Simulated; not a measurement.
# Calculations on Ti$_{3}$AlC

## 1. Vibrations

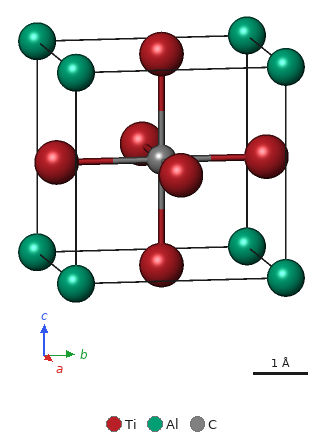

Lattice vibrations of solid Ti3AlC relaxed at 25 GPa, at the zone centre. A ball-and-stick model of the cell of the calculation, seen slightly off an axis. Only the shorter bonds are drawn.

The calculation used DFT PBEsol, scalar-relativistic, plane waves, PAW.

Input file:
```yaml
crystal:
  lattice:
    - [3.9790879583, 0.0, 0.0]
    - [0.0, 3.9790879583, 0.0]
    - [0.0, 0.0, 3.9790879583]
  atoms:
    - { symbol: Ti, position: [0.5, 0.5, 0.0] }
    - { symbol: Ti, position: [0.5, 0.0, 0.5] }
    - { symbol: Ti, position: [0.0, 0.5, 0.5] }
    - { symbol: Al, position: [0.0, 0.0, 0.0] }
    - { symbol: C, position: [0.5, 0.5, 0.5] }
basis:
  ecutwfc: 420
kpoints:
  mp_grid: { grid: [10, 10, 10] }
hamiltonian:
  xc: pbesol
scf:
  occupations: { method: fermi_dirac, width: 0.15 }
output:
  eigenvalues: true
phonons:
  method: dfpt
  eigenvectors: true
```

Launched with:
```bash
dft run input.yaml --threads 2 --pin off --max-ram 7168MiB --backend cpu --events-out ev --progress --plain --runs-dir out
```

The frequencies depend somewhat on the k-mesh and the smearing.

### Which optical modes does it have, at what frequencies, and is it stable there?

The calculation's cell holds 5 atoms, so there are 12 optical modes, in 4 levels. The optical modes span 3T₁u + T₂u. No level is unstable.

```tsv
level	symmetry	frequency (cm⁻¹)	activity
1	T₁u	246	infrared-active
2	T₂u	299	silent
3	T₁u	319	infrared-active
4	T₁u	837	infrared-active
```

In this calculation the crystal has no gap, so free carriers would screen its infrared response.

The modes drawn as arrows (one member of each degenerate set):

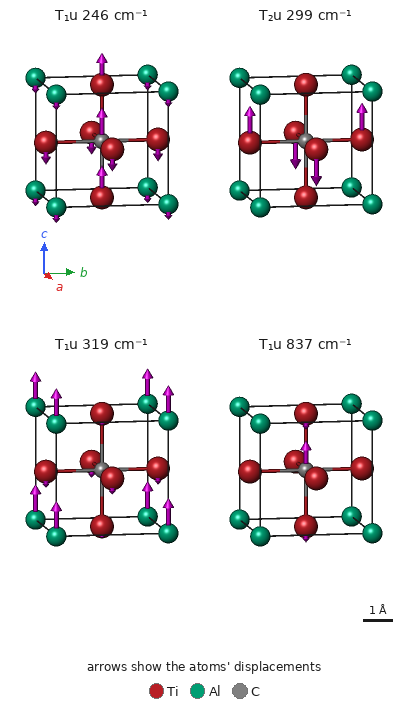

## 2. One mode

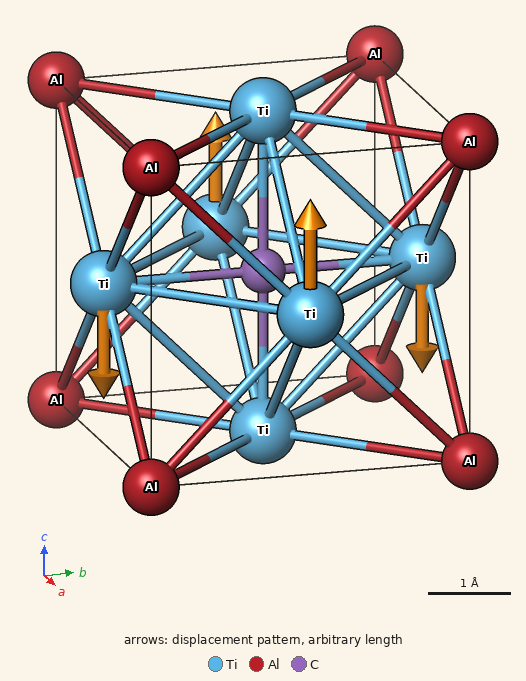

One vibrational mode of crystalline Ti3AlC relaxed at 8 GPa at the zone centre. The orange arrows give the relative displacements of the atoms. The picture is a ball-and-stick view of the cell of the calculation, seen slightly off an axis.

Computed with DFT PBEsol, scalar-relativistic, plane waves, PAW. (plane-wave cutoff 420 eV; k-point mesh 10 × 10 × 10; occupations fermi dirac; smearing width 0.15 eV; target pressure 8 GPa; no spin polarisation)

The frequencies depend somewhat on the k-mesh and the smearing.

> Describe the mode and give its frequency.

This is the T₂u mode (triply degenerate; one member of the set is drawn) at 8.28 THz, optical level 2 of 4, counted from below, silent by symmetry (neither infrared- nor Raman-active). The Al and C atoms stay at rest; atoms of one kind move against one another, with no net shift of their sublattice.

## 3. One mode

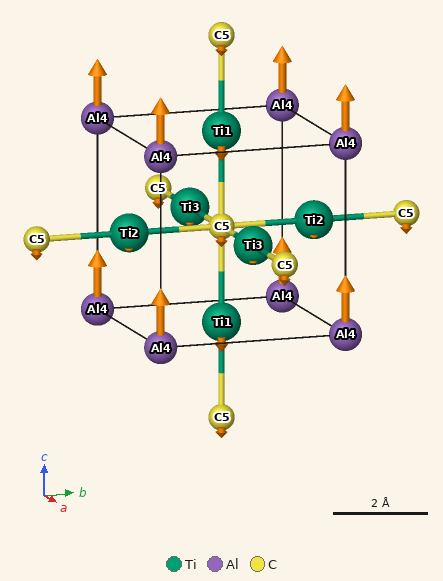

One vibrational mode of solid Ti$_{3}$AlC at 1.02 times its rest volume at the zone centre. The orange arrows give the relative displacements of the atoms. Style: ball-and-stick. Shown: the cell of the calculation, slightly off an axis. Only the shorter bonds are drawn.

These are results of an electronic-structure code, DFT PBEsol, scalar-relativistic, plane waves, PAW, not measurements. Set-up: plane-wave cutoff 420 eV; k-point mesh 8 × 8 × 8; occupations fermi dirac; smearing width 0.15 eV; no spin polarisation.

The frequencies depend somewhat on the k-mesh and the smearing.

Q: What mode is this, and where does it lie in the spectrum?

A: This is the T₁u mode (triply degenerate; one member of the set is drawn) at 253 cm⁻¹, optical level 2 of 4, counted from below, infrared-active by symmetry. All motion is along c; the kinetic energy is shared as Al 80 %, Ti 18 %, C 2 %. In this calculation the crystal has no gap, so free carriers would screen its infrared response.

## 4. Softest mode

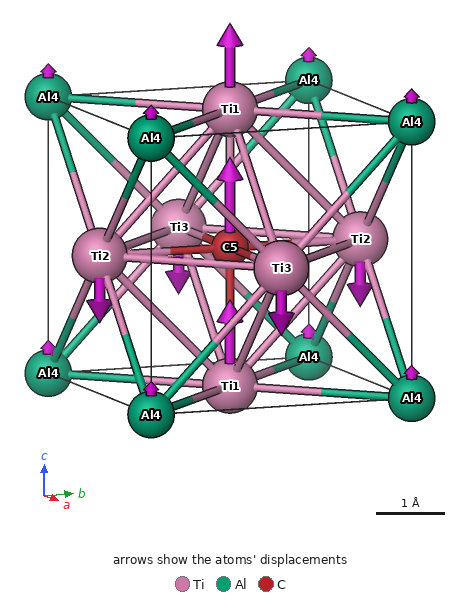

The lowest optical mode of crystalline Ti$_{3}$AlC, space group Pm-3m (No. 221), at the zone centre. Displacements are drawn as purple arrows; their common scale and sign are arbitrary. A ball-and-stick model of the cell of the calculation, seen slightly off an axis.

All numbers below come from DFT PBEsol, scalar-relativistic, plane waves, PAW.

Input file:
```yaml
crystal:
  lattice:
    - [4.1438815003, 0.0, 0.0]
    - [0.0, 4.1438815003, 0.0]
    - [0.0, 0.0, 4.1438815003]
  atoms:
    - { symbol: Ti, position: [0.5, 0.5, 0.0] }
    - { symbol: Ti, position: [0.5, 0.0, 0.5] }
    - { symbol: Ti, position: [0.0, 0.5, 0.5] }
    - { symbol: Al, position: [0.0, 0.0, 0.0] }
    - { symbol: C, position: [0.5, 0.5, 0.5] }
basis:
  ecutwfc: 420
kpoints:
  mp_grid: { grid: [8, 8, 8] }
hamiltonian:
  xc: pbesol
scf:
  occupations: { method: fermi_dirac, width: 0.15 }
output:
  eigenvalues: true
phonons:
  method: dfpt
  eigenvectors: true
```

Launched with:
```bash
dft run input.yaml --threads 2 --pin off --max-ram 7168MiB --backend cpu --events-out ev --progress --plain --runs-dir out
```

The frequencies depend somewhat on the k-mesh and the smearing.

Is this crystal at a minimum with respect to the drawn distortion?

Yes: this softest mode has a real frequency, and so have all others here. That speaks for this wave vector alone: the rest of the zone isn't judged here. This is the T₁u mode (triply degenerate; one member of the set is drawn) at 231 cm⁻¹, the lowest optical level, infrared-active by symmetry. All motion is along c; the kinetic energy is shared as Ti 84 %, C 15 %, Al 1 %. In this calculation the crystal has no gap, so free carriers would screen its infrared response.

## 5. Softest mode

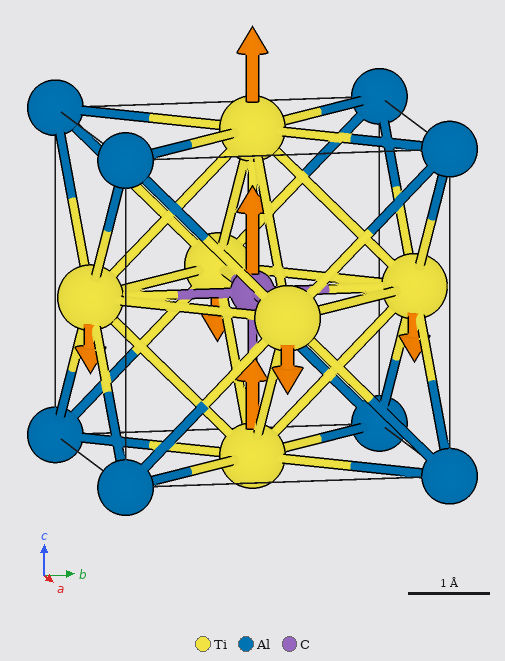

The lowest optical mode of crystalline Ti3AlC at 0.98 times its rest volume, space group Pm-3m (No. 221), at the zone centre. The orange arrows are the displacements of the atoms (eigenvector over the root of the mass), of arbitrary overall length and sign. Style: ball-and-stick. Shown: the cell of the calculation, slightly off an axis.

These are results of DFT PBEsol, scalar-relativistic, plane waves, PAW, not measurements.

Input
```yaml
crystal:
  lattice:
    - [4.116069377, 0.0, 0.0]
    - [0.0, 4.116069377, 0.0]
    - [0.0, 0.0, 4.116069377]
  atoms:
    - { symbol: Ti, position: [0.5, 0.5, 0.0] }
    - { symbol: Ti, position: [0.5, 0.0, 0.5] }
    - { symbol: Ti, position: [0.0, 0.5, 0.5] }
    - { symbol: Al, position: [0.0, 0.0, 0.0] }
    - { symbol: C, position: [0.5, 0.5, 0.5] }
basis:
  ecutwfc: 420
kpoints:
  mp_grid: { grid: [8, 8, 8] }
hamiltonian:
  xc: pbesol
scf:
  occupations: { method: fermi_dirac, width: 0.15 }
output:
  eigenvalues: true
phonons:
  method: dfpt
  eigenvectors: true
```

Launched with:
```bash
dft run input.yaml --threads 2 --pin off --max-ram 7168MiB --backend cpu --events-out ev --progress --plain --runs-dir out
```

The frequencies depend somewhat on the k-mesh and the smearing.

**Is this crystal at a minimum with respect to the drawn distortion?**

Yes: this softest mode has a real frequency, and so have all others here. That speaks for this wave vector alone: the rest of the zone isn't judged here. This is the T₁u mode (triply degenerate; one member of the set is drawn) at 235 cm⁻¹, the lowest optical level, infrared-active by symmetry. The Al atoms hardly move; the kinetic energy is shared as Ti 84 %, C 16 %. In this calculation the crystal has no gap, so free carriers would screen its infrared response.

Cost: 5 timed runs behind this (PBEsol phonon) needed 31 to 52 s of wall time each (median 33 s), on 2 threads of Intel Xeon 6975P-C (Granite Rapids). The hosts were shared, so the times are rough. The program was a development build.
